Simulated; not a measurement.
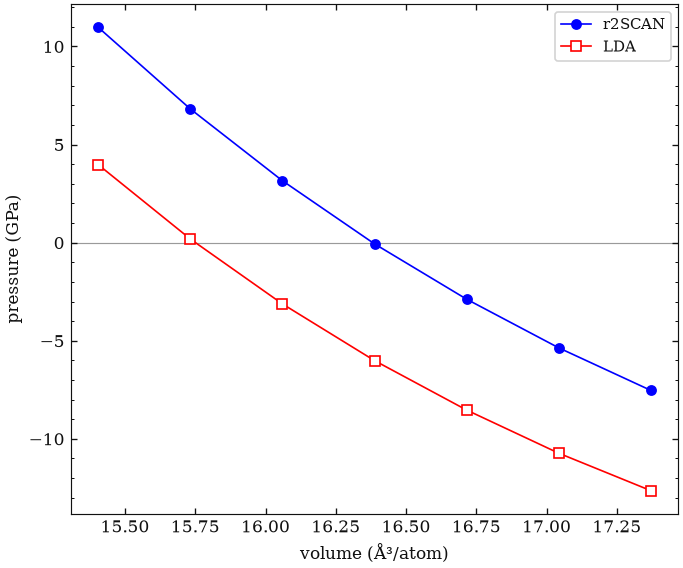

The plot gives the computed pressure against volume, with one curve for each functional, for AlAu₂ (space group I4/mmm).

Computed with an electronic-structure code: plane-wave DFT, no spin polarisation; energies at scaled volumes of the given cell, shape and fractions fixed, counted from the fit's minimum, third-order Birch-Murnaghan fit. All runs: no spin polarisation.

- k mesh: 11×11×11
- occupations: Fermi–Dirac
- smearing width: 0.05 eV
- potentials: built-in PAW

Settings that differ: r2SCAN: density cutoff 2000 eV, wave cutoff 500 eV; LDA: density cutoff 1680 eV, wave cutoff 420 eV.

Question: Order the curves by fitted equilibrium volume, smallest first.

Answer: LDA 15.750, r2SCAN 16.382 Å³/atom.

Question: Order the curves by fitted bulk modulus, smallest first.

Answer: r2SCAN 151, LDA 169 GPa.

Question: For r2SCAN: how does the pressure vary with volume?

Answer: It falls from 10.98 GPa at volume 15.40 Å³/atom to −7.53 GPa at 17.37 Å³/atom, and changes sign near 16.38 Å³/atom.

Question: For LDA: how does the pressure vary with volume?

Answer: It falls from 3.98 GPa at volume 15.40 Å³/atom to −12.64 GPa at 17.37 Å³/atom, and changes sign near 15.75 Å³/atom.

Note: spin-orbit coupling left out, heavy elements; the atomic fractions, and in a volume scan the shape, are frozen while scaling, which makes layered, chain and framework solids too stiff.

Wall-clock times with 3 atoms in the input: LDA single point (7 runs), 2.9 to 4.5 s each; r2SCAN single point (7 runs), 7.6 to 15 s each; LDA equation of state, 24 s; r2SCAN equation of state, 70 s. They ran on 2 threads of Arm Neoverse V2. Each time covers all that its run computed. The hosts were shared, and the program was a development build.
